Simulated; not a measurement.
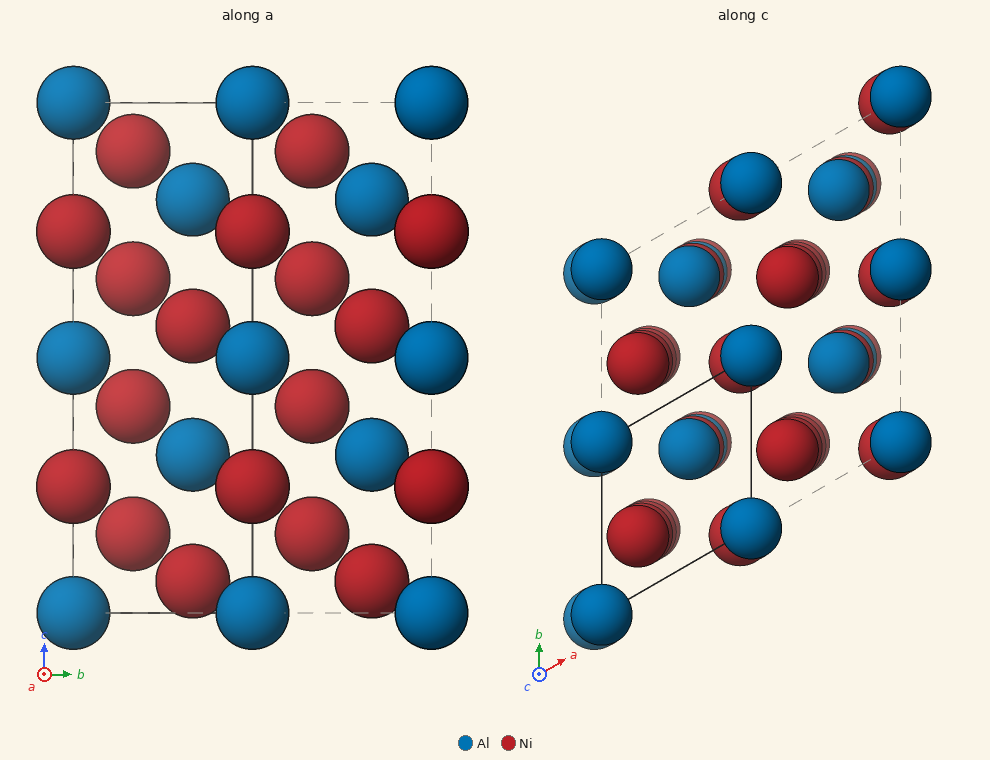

Spheres-only drawing of the structure, looking along the a axis and along the c axis. The unit cell (solid box) is repeated to 2×2×1 cells.

AlNi₂, a = 3.98 Å, b = 3.98 Å, c = 9.83 Å, α = 88.84°, β = 87.68°, γ = 60.00°.

Method used: DFT r2SCAN, scalar-relativistic, plane waves, PAW. It ran with a plane-wave cutoff of 500 eV, 14×14×5 k-mesh, Gaussian smearing of 0.15 eV, no spin polarisation (a spin-restricted run, not always the ground state).

What is the band gap, if any?

No gap: in this calculation bands cross the Fermi level.

Give the pressure and its sign.

The computed pressure is 1.4 GPa (compressed: it would expand). The stress isn't hydrostatic: its largest component is 4.0 GPa in size.

Provenance: a structure listed in the Materials Project. The cell was then strained or its atoms displaced on purpose. It was run through an electronic-structure code as a DFT input.

At this level of theory the run's own cell isn't at rest (forces up to 2.1 eV/Å), so its distances can differ from those at equilibrium, the more so the softer the solid.

The r2SCAN single point behind this (12 atoms in its input) took 5.2 min on 2 threads of AMD EPYC 9R45 (Zen 5), with a peak memory of 4.8 GiB. The command was `dft run input.yaml --threads 2 --pin off --max-ram 5120MiB --backend cpu --events-out ev --progress --plain --runs-dir out`. The host was shared, so the time is rough. The program was a development build.
